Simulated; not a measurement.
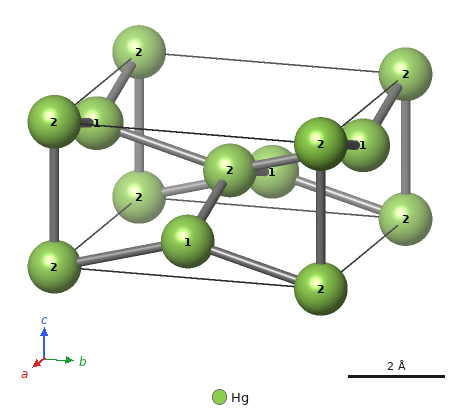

Reference structure: crystalline Hg (set up in I4_1/amd) in its unrelaxed database cell. Style: ball-and-stick. Shown: the conventional cell (2 times the calculation's cell), slightly off an axis. Lengths and directions refer to the drawn axes.

Theory: DFT PBEsol, scalar-relativistic, plane waves, PAW. (plane-wave cutoff 420 eV; k-point mesh 16 × 16 × 16; occupations gaussian; smearing width 0.1 eV; no spin polarisation)

Now this is done to it. The cell is strained by +1.9 % along c and −1.1 % across it (volume −0.4 %), the atoms keeping their fractional coordinates. No relaxation follows.

### What does the calculation give for the changed structure?

The energy rises by 1.0 meV per atom. Pressure: −2.4 GPa before, −2.2 GPa after. The principal stresses (compression positive) are −2.9 GPa along c and −1.8 GPa across it. All forces vanish by symmetry. It is metallic before and after. Near-neighbour distances before and after: Hg–Hg 3.145 → 3.205 Å, Hg–Hg 3.033 → 3.006 Å. The space group stays I4_1/amd (No. 141).

Drawn alike, the variant:

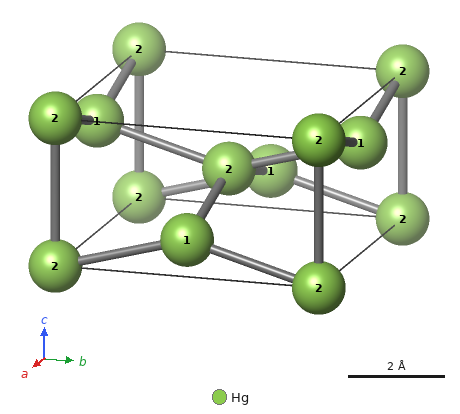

Cost: of two timed runs behind this (PBEsol single point; inputs of 2 atoms), the shorter took 22 s of wall time and the longer 31 s, on one thread (processor not recorded). Launch command: `dft run input.yaml --threads 1 --pin off --max-ram 1331MiB --backend cpu --events-out ev --progress --plain --runs-dir out`. The program was a development build.
